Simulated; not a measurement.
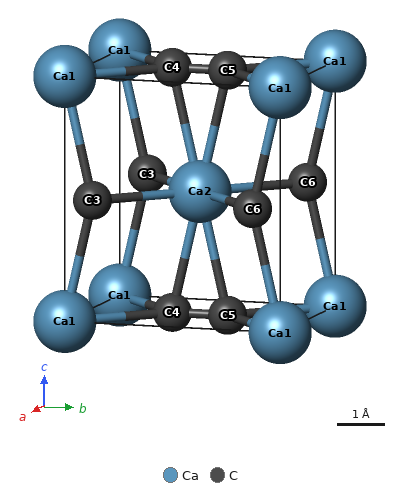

**Figure 1.** The structure (ball-and-stick view of the cell of the calculation, set on other vectors, seen slightly off an axis; atoms are numbered from 1 in the order of the input). An atom can appear more than once, as a periodic image.

## CaC2: one change and its effect

System: CaC2 (Immm, 6 atoms in the cell).
Method of run A: DFT, PBE, plane waves, PAW, no spin polarisation.

The structure derives from a Materials Project entry. The geometry comes from this level: r2SCAN. Text and figures count atoms from 1; the logs count them from 0 in places.

### The input, run A
```yaml
crystal:
  lattice:
    - [4.8702998795, 0.0, 0.0]
    - [0.0, 5.3299407329, 0.0]
    - [0.0, 0.0, 3.7791628299]
  atoms:
    - { symbol: Ca, position: [0.0, 0.0, 0.0] }
    - { symbol: Ca, position: [0.5, 0.5, 0.5] }
    - { symbol: C, position: [0.8718106832, 0.5, 0.0] }
    - { symbol: C, position: [0.6281893168, 0.0, 0.5] }
    - { symbol: C, position: [0.3718106832, 1.0, 0.5] }
    - { symbol: C, position: [0.1281893168, 0.5, 0.0] }
kpoints:
  mp_grid: { grid: [4, 4, 6] }
hamiltonian:
  xc: pbe
scf:
  occupations: { method: fixed }
  n_extra_bands: 5
output:
  forces: true
  stress: true
  eigenvalues: true
```

Command:
```bash
dft run input.yaml --threads 4 --pin off --max-ram 4608MiB --backend cpu --events-out ev --progress --plain --runs-dir out
```

Hardware: 4 threads of Intel Xeon @ 2.50GHz (Skylake/Cascade Lake), 189 GiB of memory available, shared host.

### Output, shortened to warnings, some set-up lines, iterations and results (run A)
```
Basis set: ecut = 420 eV, 1921 PW (Γ), exchange–correlation on 72×72×54 points (8 copies of the dense FFT grid, shifted against one another)
Symmetry: 16 space group operations
k-points: 36 of 96
Initial density: superposition of atomic densities (neutral atoms: chi_scale 0, normalization atom), corrected by the library's trained network
[...]
SCF iter   1: F=—  HF=-4637.423783 eV  |F-HF|=—  |Δ(HF+E_count)|=         —  Δρ=2.38e-3  dr2=6.96e-3  ethr=1.77e-3  ⟨swp⟩=4.4  Hψ=3388  notcnv=0  defer=92
SCF iter   2: F=—  HF=-4637.428920 eV  |F-HF|=—  |Δ(HF+E_count)|=   5.14e-3  Δρ=1.22e-3  dr2=1.37e-3  ethr=1.93e-5  ⟨swp⟩=2.5  Hψ=1569  notcnv=0  defer=108
SCF iter   3: F=—  HF=-4637.431019 eV  |F-HF|=—  |Δ(HF+E_count)|=   2.10e-3  Δρ=3.34e-4  dr2=1.26e-4  ethr=3.80e-6  ⟨swp⟩=2.0  Hψ=1162  notcnv=0  defer=108
SCF iter   4: F=—  HF=-4637.431123 eV  |F-HF|=—  |Δ(HF+E_count)|=   1.04e-4  Δρ=7.94e-5  dr2=5.02e-6  ethr=3.49e-7  ⟨swp⟩=2.4  Hψ=1347  notcnv=0  defer=107
SCF iter   5: F=—  HF=-4637.431253 eV  |F-HF|=—  |Δ(HF+E_count)|=   1.30e-4  Δρ=1.52e-5  dr2=1.81e-7  ethr=1.39e-8  ⟨swp⟩=2.0  Hψ=1356  notcnv=0  defer=61
SCF iter   6: F=-4637.431254 eV  HF=-4637.431254 eV  |F-HF|=8.76e-9  |Δ(HF+E_count)|=   2.11e-7  Δρ=4.22e-6  dr2=1.40e-8  ethr=2.78e-10  ⟨swp⟩=12.3  Hψ=5417  notcnv=0
SCF 1 converged in 6 iterations: F = -4637.431254 eV  dr2 = 1.40e-8
SCF converged after 6 iterations
Free energy (F): -4637.431254 eV
Harris-Foulkes:  -4637.431254 eV  (|F-HF|=8.76e-9)
Internal energy: -4637.431254 eV  (E = F + TS)
E sigma→0 (E₀):  -4637.431254 eV
Fermi energy:    4.295504 eV
--- Per-component energies (eV) ---
  E_band       = -312.456669
  E_kinetic    = 903.157469
  E_local      = -1961.691881  (includes V_loc(G=0)·N_el)
  E_nonlocal   = 239.694666
  E_hartree    = 618.654798
  E_xc         = -464.529967
  E_vxc        = -577.061056  (∫ρ·V_xc dr)
  E_paw        = -2112.222510  (= ΣΔE_a)
  E_vpaw       = -153.863579  (= ΣTr[D̂ρ^β])
  E_aug_tail   = 0.000015  (compensation charges beyond the density's cutoff)
  E_ewald      = -1860.493843
  E_smearing   = -0.000000  (= −TS)
  E_closure    = 0.000000  (closes the sum)
  Σ components = -4637.431254   (vs F -4637.431254, Δ=0.00e0)
--- Forces (eV/Å), atoms counted from 1 ---
  atom   1  Ca     0.00000000    -0.00000000     0.00000000
  atom   2  Ca     0.00000000     0.00000000     0.00000000
  atom   3  C     -0.63018296     0.00000000     0.00000000
  atom   4  C      0.63018296    -0.00000000     0.00000000
  atom   5  C     -0.63018296     0.00000000     0.00000000
  atom   6  C      0.63018296    -0.00000000     0.00000000
  max |Σ_I F_I| component: 1.11e-16 eV/Å
--- Stress (GPa, compression-positive) ---
        3.071022       0.000000       0.000000
        0.000000       0.634854      -0.000000
        0.000000      -0.000000       0.340637
  P = ⅓ Tr σ = 1.3488 GPa (13.488 kbar)
```

The input of run B differs as follows (lines with − go, lines with + come):
```diff
-  occupations: { method: fixed }
+  occupations: { method: methfessel_paxton, width: 0.2 }
```

What does this change do to the results?

The energy doesn't change within 0.01 meV per atom. The number of SCF iterations is the same.

### Output, shortened to warnings, some set-up lines, iterations and results (run B)
```
Basis set: ecut = 420 eV, 1921 PW (Γ), exchange–correlation on 72×72×54 points (8 copies of the dense FFT grid, shifted against one another)
Symmetry: 16 space group operations
k-points: 36 of 96
Initial density: superposition of atomic densities (neutral atoms: chi_scale 0, normalization atom), corrected by the library's trained network
[...]
SCF iter   1: F=—  HF=-4637.423829 eV  |F-HF|=—  |Δ(HF+E_count)|=         —  Δρ=2.38e-3  dr2=7.05e-3  ethr=1.77e-3  ⟨swp⟩=8.2  Hψ=4454  notcnv=0
SCF iter   2: F=—  HF=-4637.428915 eV  |F-HF|=—  |Δ(HF+E_count)|=   5.09e-3  S|Δr|=    0.00e0  Δρ=1.22e-3  dr2=1.36e-3  ethr=1.96e-5  ⟨swp⟩=2.1  Hψ=1489  notcnv=0
SCF iter   3: F=—  HF=-4637.431013 eV  |F-HF|=—  |Δ(HF+E_count)|=   2.10e-3  S|Δr|=    0.00e0  Δρ=3.43e-4  dr2=1.32e-4  ethr=3.77e-6  ⟨swp⟩=2.3  Hψ=1209  notcnv=0
SCF iter   4: F=—  HF=-4637.431123 eV  |F-HF|=—  |Δ(HF+E_count)|=   1.10e-4  S|Δr|=    0.00e0  Δρ=7.84e-5  dr2=5.12e-6  ethr=3.68e-7  ⟨swp⟩=2.4  Hψ=1258  notcnv=0
SCF iter   5: F=—  HF=-4637.431253 eV  |F-HF|=—  |Δ(HF+E_count)|=   1.30e-4  S|Δr|=    0.00e0  Δρ=1.35e-5  dr2=1.67e-7  ethr=1.42e-8  ⟨swp⟩=2.0  Hψ=1351  notcnv=0
SCF iter   6: F=-4637.431254 eV  HF=-4637.431254 eV  |F-HF|=9.02e-9  |Δ(HF+E_count)|=   2.70e-7  S|Δr|=    0.00e0  Δρ=2.41e-6  dr2=5.62e-9  ethr=2.78e-10  ⟨swp⟩=9.7  Hψ=4096  …
SCF 1 converged in 6 iterations: F = -4637.431254 eV  dr2 = 5.62e-9
SCF converged after 6 iterations
Stability not checked: this state was not tested for a lower state beside it, because cold or Methfessel-Paxton smearing, or corrected tetrahedra, fill the levels in a way that the test cannot read (fill_not_monotonic; see scf.lower_state_search)
Free energy (F): -4637.431254 eV
Harris-Foulkes:  -4637.431254 eV  (|F-HF|=9.02e-9)
Internal energy: -4637.431254 eV  (E = F + TS)
E sigma→0 (E₀):  -4637.431254 eV
Fermi energy:    5.496653 eV
Step filling:    the computed levels leave a gap of 2.3904 eV = 12.0 smearing widths at the electron count; against every level under it full and every level over it empty, smearing changes F+E_penalty+E_count by +5.00e-16 meV and its σ→0 estimate by -8.55e-15 meV
--- Per-component energies (eV) ---
  E_band       = -312.455681
  E_kinetic    = 903.156905
  E_local      = -1961.690288  (includes V_loc(G=0)·N_el)
  E_nonlocal   = 239.694301
  E_hartree    = 618.653844
  E_xc         = -464.529893
  E_vxc        = -577.060967  (∫ρ·V_xc dr)
  E_paw        = -2112.222295  (= ΣΔE_a)
  E_vpaw       = -153.863419  (= ΣTr[D̂ρ^β])
  E_aug_tail   = 0.000015  (compensation charges beyond the density's cutoff)
  E_ewald      = -1860.493843
  E_smearing   = 0.000000  (= −TS)
  E_closure    = 0.000000  (closes the sum)
  Σ components = -4637.431254   (vs F -4637.431254, Δ=0.00e0)
--- Forces (eV/Å), atoms counted from 1 ---
  atom   1  Ca     0.00000000    -0.00000000     0.00000000
  atom   2  Ca     0.00000000    -0.00000000     0.00000000
  atom   3  C     -0.63020181     0.00000000     0.00000000
  atom   4  C      0.63020181    -0.00000000     0.00000000
  atom   5  C     -0.63020181     0.00000000     0.00000000
  atom   6  C      0.63020181    -0.00000000     0.00000000
  max |Σ_I F_I| component: 2.22e-16 eV/Å
--- Stress (GPa, compression-positive) ---
        3.071129       0.000000       0.000000
        0.000000       0.634846      -0.000000
        0.000000      -0.000000       0.340628
  P = ⅓ Tr σ = 1.3489 GPa (13.489 kbar)
```

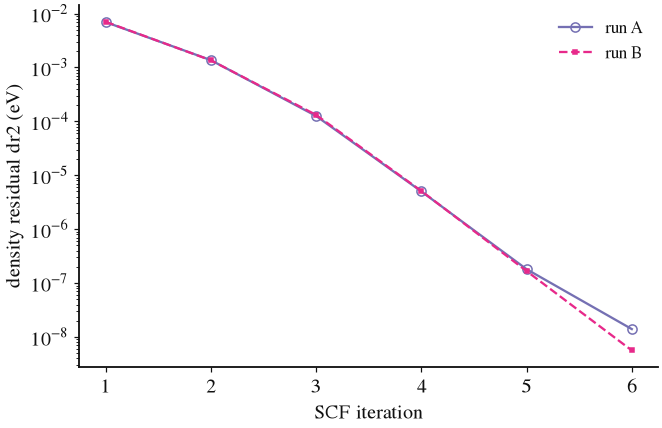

**Figure 2.** Convergence of the two runs: density residual dr2 against the SCF iteration. Run A takes 6 iterations in all, and run B takes 6.

### The two runs side by side

```csv
quantity,run A,run B
outcome,converged,converged
free energy per atom (eV),−772.9052,−772.9052
gap on the mesh (eV),2.39,2.39
pressure (GPa),1.35,1.35
largest force (eV/Å),0.630,0.630
SCF iterations,6,6
irreducible k-points,36,36
plane waves at Γ,1921,1921
wall time (shared host),3.1 s,3.2 s
```
